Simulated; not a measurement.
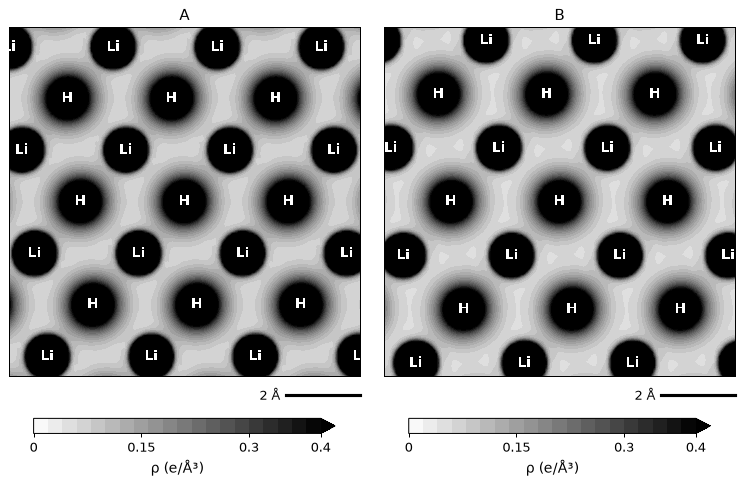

LiH. The valence pseudo-density of two cells that differ in size, on the (011) plane of each (indices in the axes of the calculation cell), at one length scale and on one colour scale: B has 9.4 Å³ an atom and A 8.4.

Space group I4/mmm.

Method: DFT PBE, scalar-relativistic, plane waves, PAW.

The density is the valence pseudo-density of a PAW calculation; it isn't the true density close to the nuclei.

The larger cell:

```yaml
crystal:
  lattice:
    - [0.00000, 2.19510, 1.95120]
    - [2.19510, 0.00000, 1.95120]
    - [2.19510, 2.19510, 0.00000]
  atoms:
    - { symbol: Li, position: [0.00000, 0.00000, 0.00000] }
    - { symbol: H, position: [0.50000, 0.50000, 0.50000] }
```

The smaller cell: a = 2.822 Å, b = 2.822 Å, c = 2.989 Å, α = 58.02°, β = 58.02°, γ = 63.96°.

> What changes from the larger cell to the smaller?

From the larger cell to the smaller, the shortest Li–H contact goes from 1.95 to 1.87 Å, and the density at its midpoint from 0.13 to 0.15 e/Å³; the pressure goes from −3.7 to −0.4 GPa; the Kohn–Sham gap goes from 2.1 eV to 1.9 eV.

Of two timed runs behind this (PBE single point; inputs of 2 atoms), the shorter took 0.9 s of wall time and the longer 1 s, on one thread of Arm Neoverse V2. Launch command: `dft run input.yaml --threads 1 --pin off --max-ram 2560MiB --backend cpu --events-out ev --progress --plain --runs-dir out`. The hosts were shared, so the times are rough. The program was a development build.
